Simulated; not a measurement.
**What a change does: single-point calculation on RbAu**

System: RbAu (P4/mmm, 2 atoms in the cell).
Method of run A: DFT LDA, scalar-relativistic, plane waves, PAW, no spin polarisation.

The structure derives from an entry of the Crystallography Open Database. Text and figures count atoms from 1; the logs count them from 0 in places.

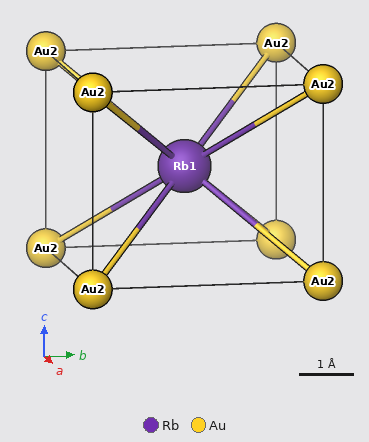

The structure as given in the input (ball-and-stick view of the cell of the calculation, seen slightly off an axis; atoms are numbered from 1 in the order of the input). An atom can appear more than once, as a periodic image.

## Input file, run A
```yaml
crystal:
  lattice:
    - [4.42584, 0.0, 0.0]
    - [0.0, 4.42584, 0.0]
    - [0.0, 0.0, 3.77016]
  atoms:
    - { symbol: Rb, position: [0.5, 0.5, 0.5] }
    - { symbol: Au, position: [0.0, 0.0, 0.0] }
basis:
  ecutwfc: 420
kpoints:
  mp_grid: { grid: [8, 8, 8] }
hamiltonian:
  xc: lda
scf:
  occupations: { method: gaussian, width: 0.03 }
output:
  forces: true
  stress: true
  eigenvalues: true
```

Command:
```bash
dft run input.yaml --threads 1 --pin off --max-ram 2560MiB --backend cpu --events-out ev --progress --plain --runs-dir out
```

Hardware: 1 thread of Arm Neoverse V2, 24 GiB of memory available, shared host.

## Output, shortened to warnings, some set-up lines, iterations and results (run A)
```
Basis set: ecut = 420 eV, 1485 PW (Γ)
Symmetry: 16 space group operations
k-points: 75 of 512
Initial density: superposition of atomic densities (neutral atoms: chi_scale 0, normalization atom), corrected by the library's trained network
[...]
SCF iter   1: F=—  HF=-16035.720073 eV  |F-HF|=—  |Δ(HF+E_count)|=         —  Δρ=4.07e-3  dr2=9.44e-3  ethr=1.77e-3  ⟨swp⟩=6.0  Hψ=7126  notcnv=0
SCF iter   2: F=—  HF=-16035.719223 eV  |F-HF|=—  |Δ(HF+E_count)|=   8.50e-4  Δρ=2.05e-3  dr2=1.67e-3  ethr=3.37e-5  ⟨swp⟩=2.1  Hψ=2447  notcnv=0
SCF iter   3: F=—  HF=-16035.718784 eV  |F-HF|=—  |Δ(HF+E_count)|=   4.39e-4  Δρ=4.48e-4  dr2=1.53e-4  ethr=5.98e-6  ⟨swp⟩=2.1  Hψ=2373  notcnv=0
SCF iter   4: F=—  HF=-16035.718764 eV  |F-HF|=—  |Δ(HF+E_count)|=   2.05e-5  Δρ=1.18e-4  dr2=1.05e-5  ethr=5.46e-7  ⟨swp⟩=2.0  Hψ=1757  notcnv=0
SCF iter   5: F=—  HF=-16035.718771 eV  |F-HF|=—  |Δ(HF+E_count)|=   7.41e-6  Δρ=2.76e-5  dr2=8.74e-7  ethr=3.74e-8  ⟨swp⟩=2.4  Hψ=2075  notcnv=0
SCF iter   6: F=-16035.718771 eV  HF=-16035.718771 eV  |F-HF|=3.08e-9  |Δ(HF+E_count)|=   1.69e-8  Δρ=6.87e-6  dr2=3.41e-8  ethr=3.57e-10  ⟨swp⟩=6.4  Hψ=6425  notcnv=0
SCF 1 converged in 6 iterations: F = -16035.718771 eV  dr2 = 3.41e-8
SCF converged after 6 iterations
Free energy (F): -16035.718771 eV
Harris-Foulkes:  -16035.718771 eV  (|F-HF|=3.08e-9)
Internal energy: -16035.718705 eV  (E = F + TS)
E sigma→0 (E₀):  -16035.718738 eV
Entropy (-TS):   -0.000066 eV (-0.033 meV/atom)
Fermi energy:    6.218298 eV
--- Per-component energies (eV) ---
  E_band       = -517.424891
  E_kinetic    = 799.866246
  E_local      = -3594.921107  (includes V_loc(G=0)·N_el)
  E_nonlocal   = 258.139325
  E_hartree    = 1419.369108
  E_xc         = -354.352208
  E_vxc        = -409.512813  (∫ρ·V_xc dr)
  E_paw        = -11948.072678  (= ΣΔE_a)
  E_vpaw       = -409.729554  (= ΣTr[D̂ρ^β])
  E_aug_tail   = 0.001303  (compensation charges beyond the density's cutoff)
  E_ewald      = -2616.542669
  E_core_change = 0.793977  (= ΣΔE_core)
  E_smearing   = -0.000066  (= −TS)
  E_closure    = 0.000000  (closes the sum)
  Σ components = -16035.718771   (vs F -16035.718771, Δ=0.00e0)
--- Forces (eV/Å), atoms counted from 1 ---
  atom   1  Rb     0.00000000    -0.00000000     0.00000000
  atom   2  Au    -0.00000000     0.00000000     0.00000000
  max |Σ_I F_I| component: 1.28e-30 eV/Å
--- Stress (GPa, compression-positive) ---
       -3.705030       0.000000       0.000000
        0.000000      -3.705030       0.000000
        0.000000       0.000000      -1.683584
  P = ⅓ Tr σ = -3.0312 GPa (-30.312 kbar)
```

The input of run B differs as follows (lines with − go, lines with + come):
```diff
-    - [0.0, 0.0, 3.77016]
+    - [0.0, 0.0, 4.26192]
```

What does this change do to the results?

With the same functional and potentials, run B lies 68.7 meV per atom higher. A gap of 0.54 eV opens on the mesh, where run A has none. The pressure goes from −3.03 to −3.26 GPa. The volume per atom goes from 36.93 to 41.74 Å³. The number of SCF iterations is the same. The plane waves at Γ go from 1485 to 1647.

## Output, shortened to warnings, some set-up lines, iterations and results (run B)
```
Basis set: ecut = 420 eV, 1647 PW (Γ)
Symmetry: 16 space group operations
k-points: 75 of 512
Initial density: superposition of atomic densities (neutral atoms: chi_scale 0, normalization atom), corrected by the library's trained network
[...]
SCF iter   1: F=—  HF=-16035.582677 eV  |F-HF|=—  |Δ(HF+E_count)|=         —  Δρ=3.61e-3  dr2=9.87e-3  ethr=1.77e-3  ⟨swp⟩=5.9  Hψ=7003  notcnv=0
SCF iter   2: F=—  HF=-16035.581823 eV  |F-HF|=—  |Δ(HF+E_count)|=   8.54e-4  Δρ=1.90e-3  dr2=2.09e-3  ethr=3.52e-5  ⟨swp⟩=2.1  Hψ=2405  notcnv=0
SCF iter   3: F=—  HF=-16035.581472 eV  |F-HF|=—  |Δ(HF+E_count)|=   3.51e-4  Δρ=4.05e-4  dr2=2.22e-4  ethr=7.47e-6  ⟨swp⟩=2.4  Hψ=2417  notcnv=0
SCF iter   4: F=—  HF=-16035.581467 eV  |F-HF|=—  |Δ(HF+E_count)|=   4.97e-6  Δρ=1.45e-4  dr2=1.82e-5  ethr=7.94e-7  ⟨swp⟩=2.0  Hψ=1794  notcnv=0
SCF iter   5: F=—  HF=-16035.581467 eV  |F-HF|=—  |Δ(HF+E_count)|=   4.26e-8  Δρ=2.98e-5  dr2=1.47e-6  ethr=6.50e-8  ⟨swp⟩=2.6  Hψ=2240  notcnv=0
SCF iter   6: F=-16035.581467 eV  HF=-16035.581467 eV  |F-HF|=1.76e-8  |Δ(HF+E_count)|=   4.41e-8  Δρ=1.00e-5  dr2=9.02e-8  ethr=3.57e-10  ⟨swp⟩=4.9  Hψ=6885  notcnv=0
SCF 1 converged in 6 iterations: F = -16035.581467 eV  dr2 = 9.02e-8
SCF converged after 6 iterations
Free energy (F): -16035.581467 eV
Harris-Foulkes:  -16035.581467 eV  (|F-HF|=1.76e-8)
Internal energy: -16035.581467 eV  (E = F + TS)
E sigma→0 (E₀):  -16035.581467 eV
Fermi energy:    5.002670 eV
--- Per-component energies (eV) ---
  E_band       = -547.684656
  E_kinetic    = 799.253247
  E_local      = -3762.457400  (includes V_loc(G=0)·N_el)
  E_nonlocal   = 258.243481
  E_hartree    = 1487.922466
  E_xc         = -353.706995
  E_vxc        = -408.670273  (∫ρ·V_xc dr)
  E_paw        = -11948.175912  (= ΣΔE_a)
  E_vpaw       = -409.886352  (= ΣTr[D̂ρ^β])
  E_aug_tail   = 0.001292  (compensation charges beyond the density's cutoff)
  E_ewald      = -2517.455623
  E_core_change = 0.793977  (= ΣΔE_core)
  E_smearing   = -0.000000  (= −TS)
  E_closure    = 0.000000  (closes the sum)
  Σ components = -16035.581467   (vs F -16035.581467, Δ=0.00e0)
--- Forces (eV/Å), atoms counted from 1 ---
  atom   1  Rb    -0.00000000     0.00000000     0.00000000
  atom   2  Au    -0.00000000     0.00000000     0.00000000
  max |Σ_I F_I| component: 1.28e-30 eV/Å
--- Stress (GPa, compression-positive) ---
       -3.440506       0.000000       0.000000
        0.000000      -3.440506       0.000000
        0.000000       0.000000      -2.896370
  P = ⅓ Tr σ = -3.2591 GPa (-32.591 kbar)
```

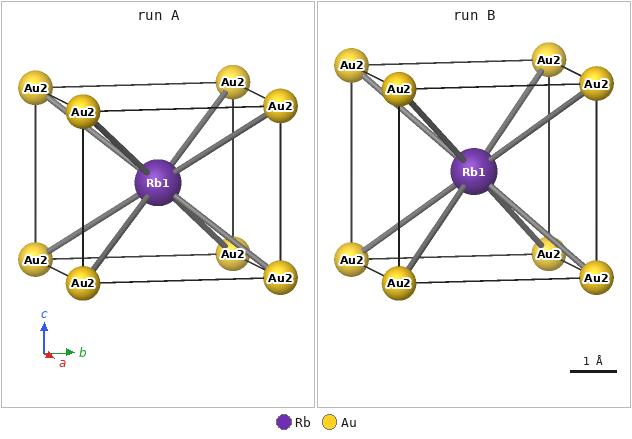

The two input geometries at one scale (ball-and-stick view of the cell of the calculation, seen slightly off an axis). The atoms keep their places relative to the cell (all moves are under 0.005 Å). Cell: a = b stay at 4.426 Å, c 3.770 → 4.262 Å (+13.0 %). Volume +13.0 %. Among the contacts that change: Rb1–Rb1 3.770 → 4.262 Å, Rb1–Au2 3.653 → 3.786 Å.

## The two runs side by side

| quantity | run A | run B |
| --- | --- | --- |
| outcome | converged | converged |
| free energy per atom (eV) | −8017.8594 | −8017.7907 |
| gap on the mesh (eV) | 0.00 | 0.54 |
| pressure (GPa) | −3.03 | −3.26 |
| volume per atom (Å³) | 36.93 | 41.74 |
| largest force (eV/Å) | 0.000 | 0.000 |
| SCF iterations | 6 | 6 |
| irreducible k-points | 75 | 75 |
| plane waves at Γ | 1485 | 1647 |
| wall time (shared host) | 3.4 s | 4.2 s |

For both runs: Spin–orbit coupling is left out, which matters for Au.
